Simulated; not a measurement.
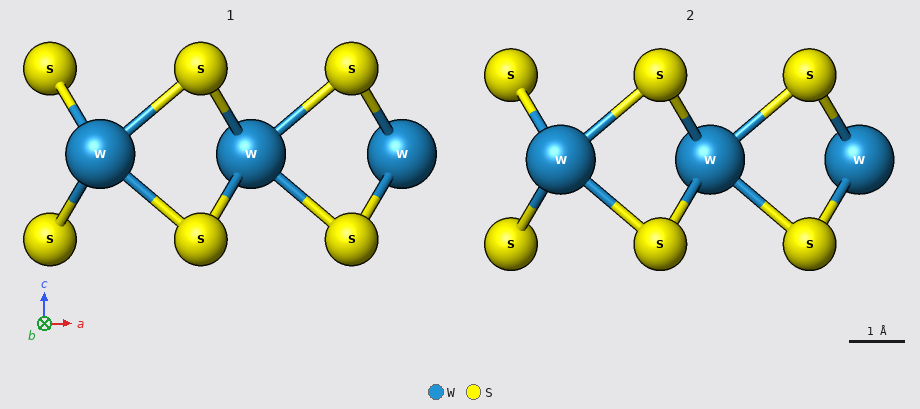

Two geometries of crystalline WS2 (set up in P-3m1), drawn at one scale. One is the start of a relaxation, the other its converged end. Style: ball-and-stick. Shown: the atoms within 5.0 Å of the atom that moves most (axes of the 2 × 2 repeat of the cell, outlined in the plane, without the vacuum), along the b axis.

Theory: DFT r2SCAN, scalar-relativistic, plane waves, PAW. Settings: plane-wave cutoff 500 eV; k-point mesh 12 × 12 × 1; occupations gaussian; smearing width 0.02 eV; no spin polarisation; cell relaxed at fixed volume; force threshold 0.01 eV/Å; at most 30 steps.

**Which geometry has the lower energy?**

Structure 1 is the relaxed one. Case: volume × 0.97, shape and atoms relaxed. The largest moves relative to the cell and the layer's centre, 0.12 Å, are those of S atoms. By element the largest moves are S 0.12 Å, W 0.10 Å. In the plane the drawn cell goes a 6.299 → 6.362 Å (+1.0 %), b 6.299 → 6.362 Å (+1.0 %). Among the contacts that change: W–W 3.150 → 3.181 Å, S–W 2.385 → 2.409 Å. The space group stays P-3m1 (No. 164). Over 5 accepted moves (6 points after the start) the energy falls by 8.8 meV per atom. The largest force component goes from 0.58 to 0.0085 eV/Å. The SCF was repeated once at an unchanged geometry on a basis and grid sized afresh for the cell, which shifted the energy by less than 0.05 meV per atom at most.

Limits of the set-up: without a dispersion correction the spacing of layers or molecules that only dispersion holds together is unreliable.

The r2SCAN fixed-volume relaxation behind this (12 atoms in its input) took 6.1 min on 2 threads of AMD EPYC (Zen 3), with a peak memory of 1.4 GiB. Launch command: `dft run input.yaml --threads 2 --pin off --max-ram 5120MiB --backend cpu --events-out ev --progress --plain --runs-dir out`. The host was shared, so the time is rough. The program was a development build.
